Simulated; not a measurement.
## Electronic structure of Be2Ag in real space

```cif
data_structure
_symmetry_space_group_name_H-M 'P 1'
_symmetry_Int_Tables_number 1
_cell_length_a 6.3821
_cell_length_b 6.3821
_cell_length_c 6.3821
_cell_angle_alpha 90.000
_cell_angle_beta 90.000
_cell_angle_gamma 90.000
_cell_volume 259.95
loop_
_atom_site_label
_atom_site_type_symbol
_atom_site_fract_x
_atom_site_fract_y
_atom_site_fract_z
_atom_site_occupancy
Ag1 Ag 0.50000 0.00000 0.00000 1
Ag2 Ag 0.00000 0.50000 0.00000 1
Ag3 Ag 0.00000 0.00000 0.50000 1
Ag4 Ag 0.50000 0.50000 0.50000 1
Ag5 Ag 0.75000 0.25000 0.25000 1
Ag6 Ag 0.25000 0.75000 0.25000 1
Ag7 Ag 0.25000 0.25000 0.75000 1
Ag8 Ag 0.75000 0.75000 0.75000 1
Be1 Be 0.12500 0.12500 0.12500 1
Be2 Be 0.62500 0.62500 0.12500 1
Be3 Be 0.62500 0.12500 0.62500 1
Be4 Be 0.12500 0.62500 0.62500 1
Be5 Be 0.12500 0.37500 0.37500 1
Be6 Be 0.62500 0.87500 0.37500 1
Be7 Be 0.62500 0.37500 0.87500 1
Be8 Be 0.12500 0.87500 0.87500 1
Be9 Be 0.37500 0.37500 0.12500 1
Be10 Be 0.87500 0.87500 0.12500 1
Be11 Be 0.87500 0.37500 0.62500 1
Be12 Be 0.37500 0.87500 0.62500 1
Be13 Be 0.37500 0.12500 0.37500 1
Be14 Be 0.87500 0.62500 0.37500 1
Be15 Be 0.87500 0.12500 0.87500 1
Be16 Be 0.37500 0.62500 0.87500 1
```

Space group Fd-3m.

Theory: DFT, PAW plane waves, r2SCAN.

The density is the valence pseudo-density of a PAW calculation; it isn't the true density close to the nuclei.

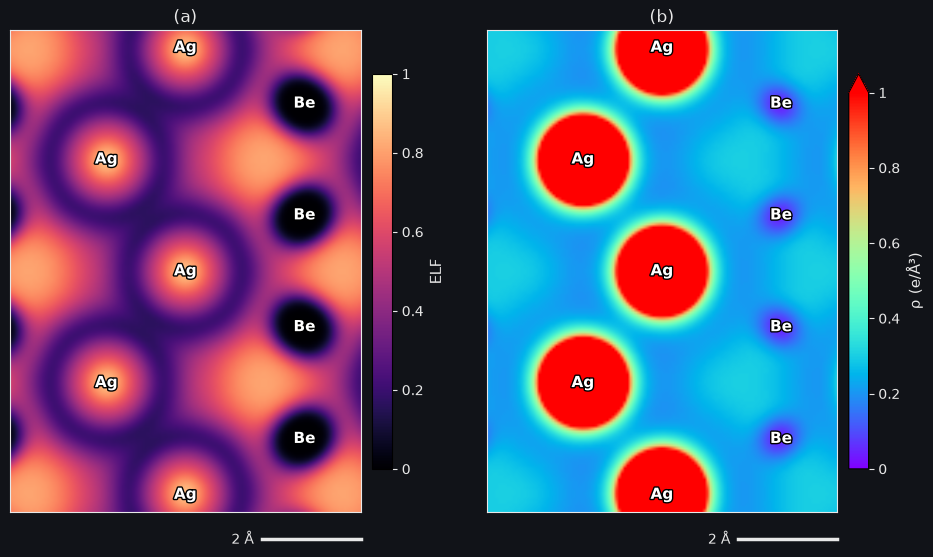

Figure 1. (a) electron localisation function; (b) valence electron density on the (101) plane of the conventional cell.

What does the map show?

Answer. Atoms in the plane: Ag and Be. Be–Be (2.26 Å): ρ is about 0.26 e/Å³ halfway; the ELF peaks at about 0.70 between the atoms. Be–Ag (2.65 Å): the density is about 0.26 e/Å³ at the midpoint; the ELF is about 0.25 at the midpoint (no localised pair shows between them). Ag–Ag (2.76 Å): the density is about 0.27 e/Å³ at the midpoint; the ELF is about 0.15 at the midpoint: no shared electron pair shows on this line. Between the atoms the lowest density in this plane is 0.2 e/Å³. The ELF has a maximum of about 0.80 in the space between the atoms, 1.4 Å from four Be atoms, on no atom or two-centre bond. The features right at Ag lie inside the PAW spheres, where the map follows smoothed inner orbitals and isn't to be read closely.

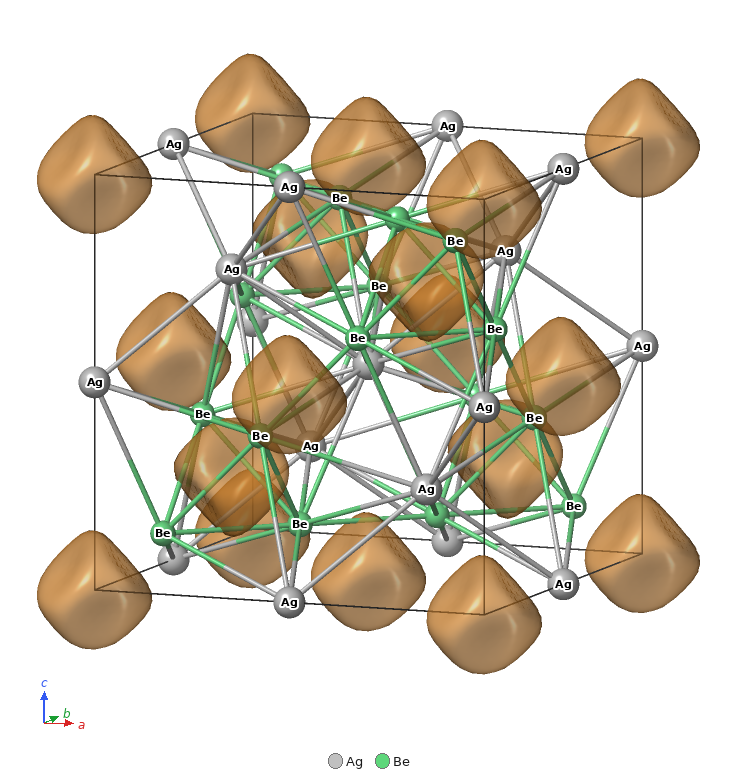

Figure 2. Isosurface of the ELF at 0.65 (orange), seen slightly off an axis. Core shells and regions of very low density are left out. Sticks mark near contacts.

Where are the electrons localised?

Answer. The surface consists of eight pockets between the atoms, centred on no nucleus (multi-centre or interstitial), counted in one cell of 24 atoms. Any copies at cell faces, edges or corners count once.

Does the calculation make it a metal, or give it a gap?

Answer. It has no gap at the Fermi level in this calculation.

The run behind this (6 atoms in its input) took 42 s on 2 threads of AMD EPYC 9R45 (Zen 5), with a peak memory of 0.69 GiB. Launch command: `dft run input.yaml --threads 2 --pin off --max-ram 2560MiB --backend cpu --events-out ev --progress --plain --runs-dir out`. The host was shared, and the program was a development build.
